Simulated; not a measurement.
**Ge: density, localisation and related maps**

```
CELL_PARAMETERS angstrom
-1.97842 5.59536 -0.02028
5.93539 0.00005 -0.02005
-1.96212 -2.77436 -4.90745
ATOMIC_POSITIONS crystal
Ge 0.20192 0.70188 0.20155
Ge 0.50231 0.79544 0.00016
Ge 0.29607 0.50221 0.50220
Ge 0.00120 0.00192 0.29691
Ge 0.79808 0.29812 0.79845
Ge 0.49769 0.20456 0.99984
Ge 0.70393 0.49779 0.49780
Ge 0.99880 0.99808 0.70309
```

Space group P-1 (the symbol depends on the tolerance); a cell that goes back to a database of computed crystals (as listed there, or changed since), not necessarily the ambient phase.

Theory: DFT LDA, plane waves, PAW.

The density is the valence pseudo-density of a PAW calculation; it isn't the true density close to the nuclei.

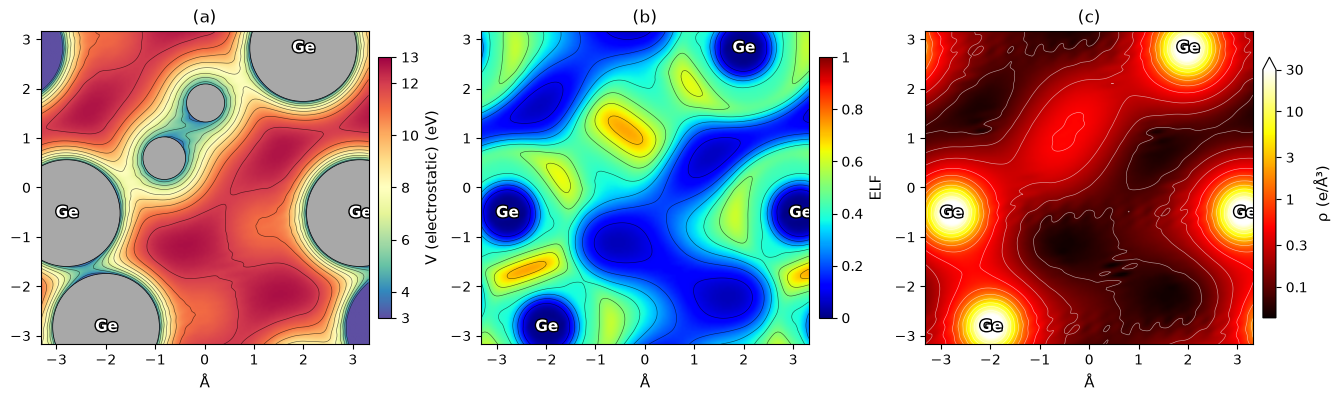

Figure 1. (a) electrostatic potential (local pseudopotential plus Hartree) felt by an electron; (b) electron localisation function; (c) valence electron density on the (010) plane of the conventional cell. Grey discs cover the atomic cores in the potential map.

Question: What do the fields say about this system?

Answer: The section cuts through Ge sites. Ge–Ge (2.44 Å): the density is about 0.5 e/Å³ at the midpoint; the ELF peaks at about 0.75 between the atoms. Between the atoms the lowest density in this plane is 0.04 e/Å³. Outside the cores the potential energy rises away from the atoms and is highest about 2.0 Å from the nearest atoms; its zero is arbitrary.

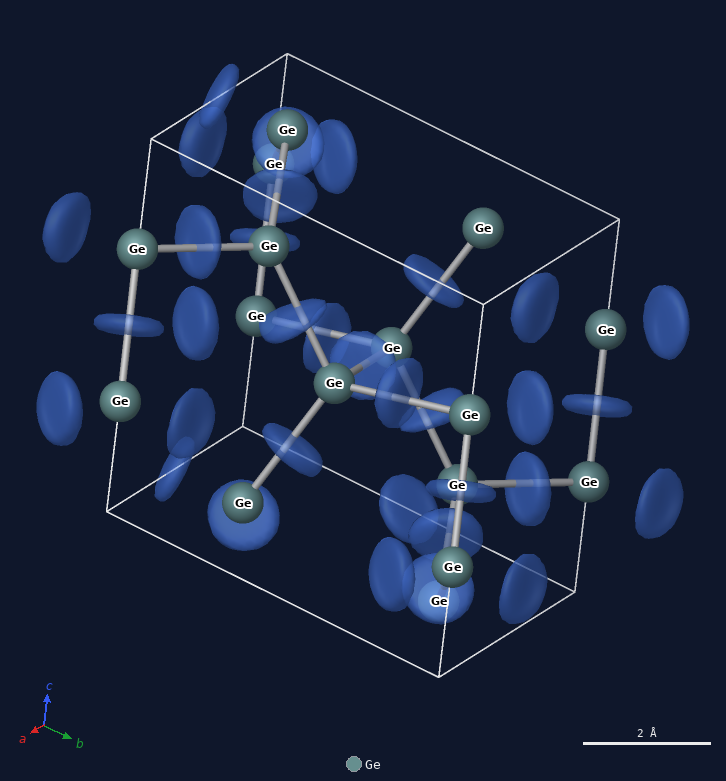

Figure 2. Isosurface of the ELF at 0.65 (blue), seen slightly off an axis. Core shells and regions of very low density are left out. Sticks mark near contacts.

Question: What do the ELF domains correspond to?

Answer: The surface consists of 16 regions between bonded Ge–Ge atoms, counted in one cell of 8 atoms. Regions shared between cells count once. Along the contacts the grid gives the following. Ge–Ge (2.48 Å): the ELF peaks at about 0.75 between the atoms.

Question: Metal or insulator at this level of theory?

Answer: It is metallic or semimetallic at this level of theory: no gap opens.

Time and hardware: the run behind this (8 atoms in its input) took 3.3 min on one thread of Arm Neoverse V1. The host was shared with other jobs. The program was a development build.
